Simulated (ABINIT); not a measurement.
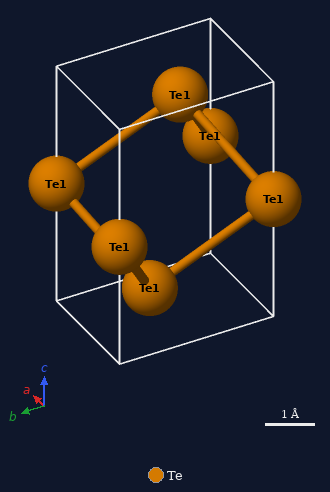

Figure 1. The structure as given in the input (ball-and-stick view of the cell 3 times as large as that of the calculation, set on its symmetry axes, seen at an oblique angle; atoms are numbered from 1 in the order of the input).

**Run report: Te, geometry relaxation (part 1 of 3)**

Te (1 atom in the cell), computed with Kohn-Sham DFT of a periodic cell, LDA, PseudoDojo NC SR LDA v0.4.1 standard, no spin polarisation (ABINIT 10.8.3).

The structure derives from a Materials Project entry.

**The program's output**
```
.Version 10.8.3 of ABINIT
 Symmetries : space group R-3 m (#166); Bravais hR (rhombohedral)
================================================================================
 Values of the parameters that define the memory need of the present run
     intxc =       0    ionmov =       2      iscf =       7    lmnmax =       6
     lnmax =       6     mgfft =      40  mpssoang =       3    mqgrid =    3001
     natom =       1  nloc_mem =       1    nspden =       1   nspinor =       1
    nsppol =       1      nsym =      12    n1xccc =    2501    ntypat =       1
    occopt =       3   xclevel =       1
       mpw =        3238          nfft =       64000          nkpt =          44
================================================================================
================================================================================

--------------------------------------------------------------------------------
------------- Echo of variables that govern the present computation ------------
--------------------------------------------------------------------------------
 -outvars: echo values of preprocessed input variables --------
            acell      1.0000000000E+00  1.0000000000E+00  1.0000000000E+00 Bohr
              amu      1.27600000E+02
          chkprim           0
      chksymtnons           0
          dilatmx      1.08000000E+00
             ecut      4.00000000E+01 Hartree
           ecutsm      5.00000000E-01 Hartree
           ionmov           2
              ixc           7
         kptrlatt        7    0    0      0    7    0      0    0    7
          kptrlen      4.17238930E+01
            natom           1
            nband          12
            ngfft          40      40      40
             nkpt          44
            nstep          80
             nsym          12
            ntime          50
           ntypat           1
           occopt           3
          optcell           2
           prtden           0
        prtebands           0
           prteig           0
            prtwf           0
            rprim      4.3575276773E+00  2.5158197775E+00  3.1954393898E+00
                      -4.3575276773E+00  2.5158197775E+00  3.1954393898E+00
                       0.0000000000E+00 -5.0316395550E+00  3.1954393898E+00
          spgroup         166
           tolmxf      2.00000000E-05
           tolsym      1.00000000E-06
           tolvrs      1.00000000E-12
           tsmear      1.83746611E-03 Hartree
            typat      1
           xangst      2.1004919911E-17 -6.0609311126E-17  2.5364305541E+00
            xcart      3.9693545928E-17 -1.1453499871E-16  4.7931590847E+00
             xred      5.0000000000E-01  5.0000000000E-01  5.0000000000E-01
            znucl       52.00000

================================================================================

 chkinp: Checking input parameters for consistency.

================================================================================
== DATASET  1 ==================================================================

--- !DatasetInfo
iteration_state: {dtset: 1, }
dimensions: {natom: 1, nkpt: 44, mband: 12, nsppol: 1, nspinor: 1, nspden: 1, mpw: 3238, }
cutoff_energies: {ecut:  40.0, pawecutdg:  -1.0, }
electrons: {nelect:   1.60000000E+01, charge:   0.00000000E+00, occopt:   3.00000000E+00, tsmear:   1.83746611E-03, }
meta: {optdriver: 0, ionmov: 2, optcell: 2, iscf: 7, paral_kgb: 0, }
...

 Exchange-correlation functional for the present dataset will be:
  LDA: Perdew-Wang 92 LSD fit to Ceperley-Alder data - ixc=7
  J.P.Perdew and Y.Wang, PRB 45, 13244 (1992)

 Real(R)+Recip(G) space primitive vectors, cartesian coordinates (Bohr,Bohr^-1):
 R(1)=  4.3575277  2.5158198  3.1954394  G(1)=  0.1147440  0.0662475  0.1043153
 R(2)= -4.3575277  2.5158198  3.1954394  G(2)= -0.1147440  0.0662475  0.1043153
 R(3)=  0.0000000 -5.0316396  3.1954394  G(3)=  0.0000000 -0.1324949  0.1043153
 Unit cell volume ucvol=  2.1018490E+02 bohr^3
 Angles (23,13,12)=  9.39507615E+01  9.39507615E+01  9.39507615E+01 degrees

 getcut: wavevector=  0.0000  0.0000  0.0000  ngfft=  40  40  40
         ecut(hartree)=     46.656   => boxcut(ratio)=   2.18335

--- Pseudopotential description ------------------------------------------------
- pspini: atom type   1  psp file is ./Te.upf
  52.00000  16.00000  180309                  znucl, zion, pspdat
12 -1012 2 -1 1278                            pspcod,pspxc,lmax,lloc,mmax
     nproj     2     2     2

   5.78483132E+02                                ecore*ucvol(ha*bohr**3)
--------------------------------------------------------------------------------

================================================================================

=== [ionmov= 2] Broyden-Fletcher-Goldfarb-Shanno method (forces)
================================================================================

--- Iteration: ( 1/50) Internal Cycle: (1/1)
--------------------------------------------------------------------------------

---SELF-CONSISTENT-FIELD CONVERGENCE--------------------------------------------

--- !BeginCycle
iteration_state: {dtset: 1, itime: 1, icycle: 1, }
solver: {iscf: 7, nstep: 80, nline: 4, wfoptalg: 0, }
tolerances: {tolvrs: 1.00E-12, }
...

     iter   Etot(hartree)      deltaE(h)  residm     vres2
 ETOT  1  -104.60040854584    -1.046E+02 1.332E-01 2.500E-01
 ETOT  2  -104.62980273653    -2.939E-02 5.036E-03 7.829E-01
 ETOT  3  -104.62989900447    -9.627E-05 1.162E-03 2.476E-01
 ETOT  4  -104.62994229771    -4.329E-05 6.750E-04 1.802E-04
 ETOT  5  -104.62994234198    -4.427E-08 3.318E-04 1.270E-06
 ETOT  6  -104.62994234205    -7.071E-11 1.789E-04 1.671E-07
 ETOT  7  -104.62994234207    -2.198E-11 1.453E-04 1.838E-08
 ETOT  8  -104.62994234207    -5.826E-13 5.526E-05 1.995E-12
 ETOT  9  -104.62994234208    -1.108E-12 5.655E-05 3.116E-13

 At SCF step    9       vres2   =  3.12E-13 < tolvrs=  1.00E-12 =>converged.

 Cartesian components of stress tensor (hartree/bohr^3)
  sigma(1 1)=  5.56172760E-05  sigma(3 2)=  0.00000000E+00
  sigma(2 2)=  5.56172759E-05  sigma(3 1)=  0.00000000E+00
  sigma(3 3)=  2.69073358E-05  sigma(2 1)=  0.00000000E+00

--- !ResultsGS
iteration_state: {dtset: 1, itime: 1, icycle: 1, }
comment   : Summary of ground state results
lattice_vectors:
- [  4.3575277,   2.5158198,   3.1954394, ]
- [ -4.3575277,   2.5158198,   3.1954394, ]
- [  0.0000000,  -5.0316396,   3.1954394, ]
lattice_lengths: [   5.96056,    5.96056,    5.96056, ]
lattice_angles: [ 93.951,  93.951,  93.951, ] # degrees, (23, 13, 12)
lattice_volume:   2.1018490E+02
convergence: {deltae: -1.108E-12, res2:  3.116E-13, residm:  5.655E-05, diffor: null, }
etotal    :  -1.04629942E+02
entropy   :   0.00000000E+00
fermie    :   2.05080184E-01
cartesian_stress_tensor: # hartree/bohr^3
- [  5.56172760E-05,   0.00000000E+00,   0.00000000E+00, ]
- [  0.00000000E+00,   5.56172759E-05,   0.00000000E+00, ]
- [  0.00000000E+00,   0.00000000E+00,   2.69073358E-05, ]
pressure_GPa:  -1.3548E+00
xred      :
- [  5.0000E-01,   5.0000E-01,   5.0000E-01, Te]
cartesian_forces: # hartree/bohr
- [ -0.00000000E+00,  -0.00000000E+00,  -0.00000000E+00, ]
force_length_stats: {min:   0.00000000E+00, max:   0.00000000E+00, mean:   0.00000000E+00, }
...

 Integrated electronic density in atomic spheres:
 ------------------------------------------------
 Atom  Sphere_radius  Integrated_density
    1        2.00000         11.92746554

---OUTPUT-----------------------------------------------------------------------

 Cartesian coordinates (xcart) [bohr]
  3.96935459279213E-17 -1.14534998707505E-16  4.79315908470000E+00
 Reduced coordinates (xred)
  5.00000000000000E-01  5.00000000000000E-01  5.00000000000000E-01
 Cartesian forces (fcart) [Ha/bohr]; max,rms= 0.00000E+00 0.00000E+00 (free atoms)
 -0.00000000000000E+00 -0.00000000000000E+00 -0.00000000000000E+00
 Gradient of E wrt nuclear positions in reduced coordinates (gred)
  0.00000000000000E+00 -0.00000000000000E+00 -0.00000000000000E+00
 Scale of Primitive Cell (acell) [bohr]
  1.00000000000000E+00  1.00000000000000E+00  1.00000000000000E+00
 Real space primitive translations (rprimd) [bohr]
  4.35752767730000E+00  2.51581977750000E+00  3.19543938980000E+00
 -4.35752767730000E+00  2.51581977750000E+00  3.19543938980000E+00
  0.00000000000000E+00 -5.03163955500000E+00  3.19543938980000E+00
 Unitary Cell Volume (ucvol) [Bohr^3]=  2.10184901687055E+02
 Angles (23,13,12)= [degrees]
  9.39507614592311E+01  9.39507614592311E+01  9.39507614590049E+01
 Lengths [Bohr]
  5.96055614059469E+00  5.96055614059469E+00  5.96055614060685E+00
 Stress tensor in cartesian coordinates (strten) [Ha/bohr^3]
  5.56172760142592E-05  0.00000000000000E+00  0.00000000000000E+00
  0.00000000000000E+00  5.56172759138968E-05  0.00000000000000E+00
  0.00000000000000E+00  0.00000000000000E+00  2.69073357545419E-05
 Total energy (etotal) [Ha]= -1.04629942342076E+02

--- Iteration: ( 2/50) Internal Cycle: (1/1)
--------------------------------------------------------------------------------

---SELF-CONSISTENT-FIELD CONVERGENCE--------------------------------------------

--- !BeginCycle
iteration_state: {dtset: 1, itime: 2, icycle: 1, }
solver: {iscf: 7, nstep: 80, nline: 4, wfoptalg: 0, }
tolerances: {tolvrs: 1.00E-12, }
...

     iter   Etot(hartree)      deltaE(h)  residm     vres2
 ETOT  1  -104.62980764991    -1.046E+02 1.988E-03 2.320E+00
 ETOT  2  -104.62997832581    -1.707E-04 4.223E-03 4.540E-02
 ETOT  3  -104.62998191730    -3.591E-06 1.156E-02 5.410E-03
 ETOT  4  -104.62998224659    -3.293E-07 6.806E-03 1.435E-04
 ETOT  5  -104.62998225713    -1.054E-08 1.237E-02 1.172E-06
 ETOT  6  -104.62998225717    -4.832E-11 7.400E-03 9.588E-09
 ETOT  7  -104.62998225717     1.435E-12 1.261E-02 9.805E-11
 ETOT  8  -104.62998225717    -9.805E-13 7.265E-03 8.412E-13

 At SCF step    8       vres2   =  8.41E-13 < tolvrs=  1.00E-12 =>converged.

 Cartesian components of stress tensor (hartree/bohr^3)
  sigma(1 1)=  4.69681414E-05  sigma(3 2)=  0.00000000E+00
  sigma(2 2)=  4.69681413E-05  sigma(3 1)=  0.00000000E+00
  sigma(3 3)=  1.99404621E-05  sigma(2 1)=  0.00000000E+00

--- !ResultsGS
iteration_state: {dtset: 1, itime: 2, icycle: 1, }
comment   : Summary of ground state results
lattice_vectors:
- [  4.3502571,   2.5116221,   3.1928600, ]
- [ -4.3502571,   2.5116221,   3.1928600, ]
- [  0.0000000,  -5.0232442,   3.1928600, ]
lattice_lengths: [   5.95209,    5.95209,    5.95209, ]
lattice_angles: [ 93.920,  93.920,  93.920, ] # degrees, (23, 13, 12)
lattice_volume:   2.0931499E+02
convergence: {deltae: -9.805E-13, res2:  8.412E-13, residm:  7.265E-03, diffor: null, }
etotal    :  -1.04629982E+02
entropy   :   0.00000000E+00
fermie    :   2.06948712E-01
cartesian_stress_tensor: # hartree/bohr^3
- [  4.69681414E-05,   0.00000000E+00,   0.00000000E+00, ]
- [  0.00000000E+00,   4.69681413E-05,   0.00000000E+00, ]
- [  0.00000000E+00,   0.00000000E+00,   1.99404621E-05, ]
pressure_GPa:  -1.1168E+00
xred      :
- [  5.0000E-01,   5.0000E-01,   5.0000E-01, Te]
cartesian_forces: # hartree/bohr
- [ -0.00000000E+00,  -0.00000000E+00,  -0.00000000E+00, ]
force_length_stats: {min:   0.00000000E+00, max:   0.00000000E+00, mean:   0.00000000E+00, }
...

 Integrated electronic density in atomic spheres:
 ------------------------------------------------
 Atom  Sphere_radius  Integrated_density
    1        2.00000         11.92828938

---OUTPUT-----------------------------------------------------------------------

 Cartesian coordinates (xcart) [bohr]
 -4.05202864293184E-16 -1.13602924004478E-16  4.78928995047549E+00
 Reduced coordinates (xred)
  5.00000000000000E-01  5.00000000000000E-01  5.00000000000000E-01
 Cartesian forces (fcart) [Ha/bohr]; max,rms= 0.00000E+00 0.00000E+00 (free atoms)
 -0.00000000000000E+00 -0.00000000000000E+00 -0.00000000000000E+00
 Gradient of E wrt nuclear positions in reduced coordinates (gred)
  0.00000000000000E+00 -0.00000000000000E+00 -0.00000000000000E+00
 Scale of Primitive Cell (acell) [bohr]
  5.95208675881575E+00  5.95208675881575E+00  5.95208675882788E+00
 Real space primitive translations (rprimd) [bohr]
  4.35025706271952E+00  2.51162208621477E+00  3.19285996698366E+00
 -4.35025706271952E+00  2.51162208621477E+00  3.19285996698366E+00
  0.00000000000000E+00 -5.02324417242954E+00  3.19285996698366E+00
 Unitary Cell Volume (ucvol) [Bohr^3]=  2.09314992367092E+02
 Angles (23,13,12)= [degrees]
  9.39203208762587E+01  9.39203208762587E+01  9.39203208760326E+01
 Lengths [Bohr]
  5.95208675881575E+00  5.95208675881575E+00  5.95208675882788E+00
 Stress tensor in cartesian coordinates (strten) [Ha/bohr^3]
  4.69681413857274E-05  0.00000000000000E+00  0.00000000000000E+00
  0.00000000000000E+00  4.69681412845983E-05  0.00000000000000E+00
  0.00000000000000E+00  0.00000000000000E+00  1.99404620633958E-05
 Total energy (etotal) [Ha]= -1.04629982257173E+02

 Difference of energy with previous step (new-old):
           Absolute (Ha)=-3.99151E-05
           Relative     =-3.81488E-07

--- Iteration: ( 3/50) Internal Cycle: (1/1)
--------------------------------------------------------------------------------

---SELF-CONSISTENT-FIELD CONVERGENCE--------------------------------------------

--- !BeginCycle
iteration_state: {dtset: 1, itime: 3, icycle: 1, }
solver: {iscf: 7, nstep: 80, nline: 4, wfoptalg: 0, }
tolerances: {tolvrs: 1.00E-12, }
...

     iter   Etot(hartree)      deltaE(h)  residm     vres2
 ETOT  1  -104.62604899421    -1.046E+02 9.106E-02 5.431E+01
 ETOT  2  -104.62997810898    -3.929E-03 7.843E-05 1.075E+00
 ETOT  3  -104.63006209201    -8.398E-05 4.000E-05 1.263E-01
 ETOT  4  -104.63006973801    -7.646E-06 1.363E-04 3.189E-03
 ETOT  5  -104.63006997631    -2.383E-07 1.730E-05 2.645E-05
 ETOT  6  -104.63006997734    -1.033E-09 1.458E-04 2.250E-07
 ETOT  7  -104.63006997735    -1.032E-11 1.151E-05 2.403E-09
 ETOT  8  -104.63006997736    -7.105E-13 1.219E-04 1.740E-11
 ETOT  9  -104.63006997736    -5.684E-13 7.948E-06 2.050E-13

 At SCF step    9       vres2   =  2.05E-13 < tolvrs=  1.00E-12 =>converged.

 Cartesian components of stress tensor (hartree/bohr^3)
  sigma(1 1)=  1.71355825E-06  sigma(3 2)=  0.00000000E+00
  sigma(2 2)=  1.71355815E-06  sigma(3 1)=  0.00000000E+00
  sigma(3 3)= -1.58603905E-05  sigma(2 1)=  0.00000000E+00
```

Cost: a run of the LDA cell relaxation behind this needed 5.1 min of wall time on one thread of Arm Neoverse V1. Command: `abinit run.abi > log 2>&1`. The host was shared with other jobs.
